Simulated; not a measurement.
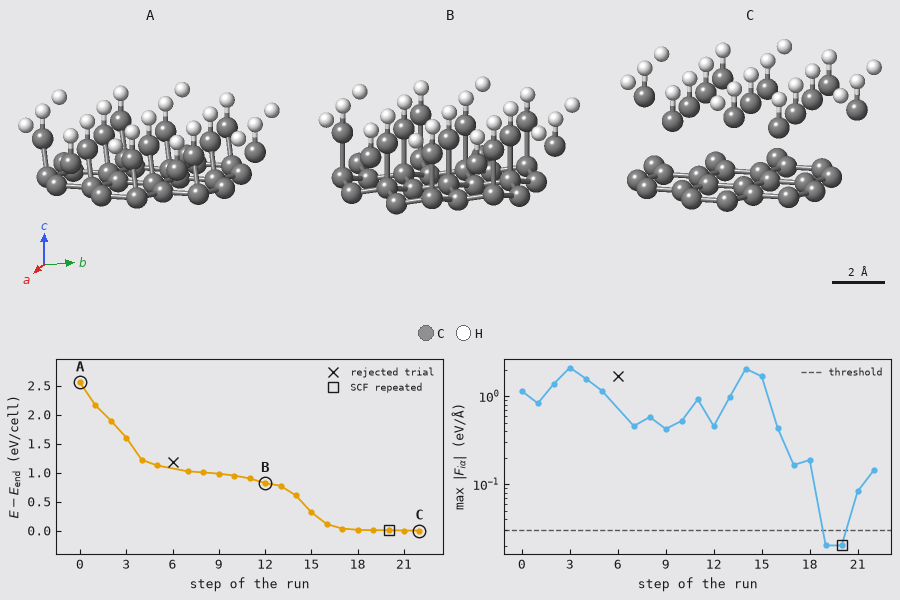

Frames of a constrained relaxation of a slab of composition HC11 (cut from the Fmmm phase), marked on the history of the run. A ball-and-stick model of the atoms within 5.0 Å of the atom that moves most (axes of the 3 × 3 repeat of the cell, outlined in the plane, without the vacuum), seen slightly off an axis.

Case: CH put at a bridge C-C site. The slab is the (0 0 1) face of C with CH on it. 4 atoms are held fixed.

All numbers below come from an electronic-structure code, DFT PBE+D3(BJ), scalar-relativistic, plane waves, PAW. Set-up: plane-wave cutoff 420 eV; k-point mesh 12 × 12 × 1; occupations gaussian; smearing width 0.1 eV; no spin polarisation; dipole correction; atoms relaxed in a fixed cell; force threshold 0.03 eV/Å; at most 70 steps.

**Describe the path.**

The run was cut off at its time limit before the relaxation converged, so the last structure is only a point on the way. The energy falls by 2.554 eV per cell of the calculation in 20 accepted moves (22 points after the start). The largest force component goes from 1.1 to 0.14 eV/Å. The line search rejected the trial step at point 6 of the run, counted from 0. 1 step only repeated the SCF at the same geometry. The forces were under the threshold at step 19 (counted from 0), but the run went on from there. The largest move is that of the H atom, 1.73 Å along the normal (+c). By element the largest moves are H 1.73 Å, C 1.70 Å. The cell stays as it was. Among the contacts that change: C–C 1.835 → 3.597 Å, C–C 1.535 → 3.258 Å, C–C 1.835 → 3.307 Å, C–H 1.100 → 1.128 Å. Near contacts open: C–C (1.53 → 3.26 Å). From step 0 to 12: a C atom moves most (0.57 Å), energy −1.734 eV per cell of the calculation. From step 12 to 22: the H atom moves most (1.46 Å), energy −0.820 eV per cell of the calculation.

```json
{"step": "0", "E − E(0), meV/atom": "0.00", "largest force component, eV/Å": "1.1387", "note": ""}
{"step": "1", "E − E(0), meV/atom": "-32.70", "largest force component, eV/Å": "0.8285", "note": ""}
{"step": "2", "E − E(0), meV/atom": "-54.65", "largest force component, eV/Å": "1.3780", "note": ""}
{"step": "3", "E − E(0), meV/atom": "-79.11", "largest force component, eV/Å": "2.1030", "note": ""}
{"step": "4", "E − E(0), meV/atom": "-111.04", "largest force component, eV/Å": "1.5792", "note": ""}
{"step": "5", "E − E(0), meV/atom": "-119.26", "largest force component, eV/Å": "1.1533", "note": ""}
{"step": "6", "E − E(0), meV/atom": "-114.60", "largest force component, eV/Å": "1.7000", "note": "rejected"}
{"step": "7", "E − E(0), meV/atom": "-127.68", "largest force component, eV/Å": "0.4578", "note": ""}
{"step": "8", "E − E(0), meV/atom": "-129.21", "largest force component, eV/Å": "0.5787", "note": ""}
{"step": "9", "E − E(0), meV/atom": "-131.03", "largest force component, eV/Å": "0.4244", "note": ""}
{"step": "10", "E − E(0), meV/atom": "-133.70", "largest force component, eV/Å": "0.5241", "note": ""}
{"step": "11", "E − E(0), meV/atom": "-137.87", "largest force component, eV/Å": "0.9195", "note": ""}
{"step": "12", "E − E(0), meV/atom": "-144.53", "largest force component, eV/Å": "0.4556", "note": ""}
{"step": "13", "E − E(0), meV/atom": "-148.42", "largest force component, eV/Å": "0.9765", "note": ""}
{"step": "14", "E − E(0), meV/atom": "-162.36", "largest force component, eV/Å": "2.0449", "note": ""}
{"step": "15", "E − E(0), meV/atom": "-186.56", "largest force component, eV/Å": "1.6716", "note": ""}
{"step": "16", "E − E(0), meV/atom": "-203.49", "largest force component, eV/Å": "0.4325", "note": ""}
{"step": "17", "E − E(0), meV/atom": "-209.91", "largest force component, eV/Å": "0.1654", "note": ""}
{"step": "18", "E − E(0), meV/atom": "-211.66", "largest force component, eV/Å": "0.1883", "note": ""}
{"step": "19", "E − E(0), meV/atom": "-212.22", "largest force component, eV/Å": "0.0202", "note": ""}
{"step": "20", "E − E(0), meV/atom": "-212.22", "largest force component, eV/Å": "0.0202", "note": "same geometry, SCF repeated"}
{"step": "21", "E − E(0), meV/atom": "-212.68", "largest force component, eV/Å": "0.0832", "note": ""}
{"step": "22", "E − E(0), meV/atom": "-212.83", "largest force component, eV/Å": "0.1433", "note": ""}
```

Limits of the set-up: the periodic images lie only 2.5 Å apart, so the values are limited by the cell's size.

Time and hardware: the PBE+D3(BJ) relaxation behind this (12 atoms in its input) was stopped at its time limit after 50 min of wall time on one thread of Intel Xeon at 2.5 GHz (Skylake/Cascade Lake), with a peak memory of 0.65 GiB. Launch command: `dft run input.yaml --threads 1 --pin off --max-ram 2560MiB --backend cpu --events-out ev --progress --plain --runs-dir out`. The host was shared, and the program was a development build.
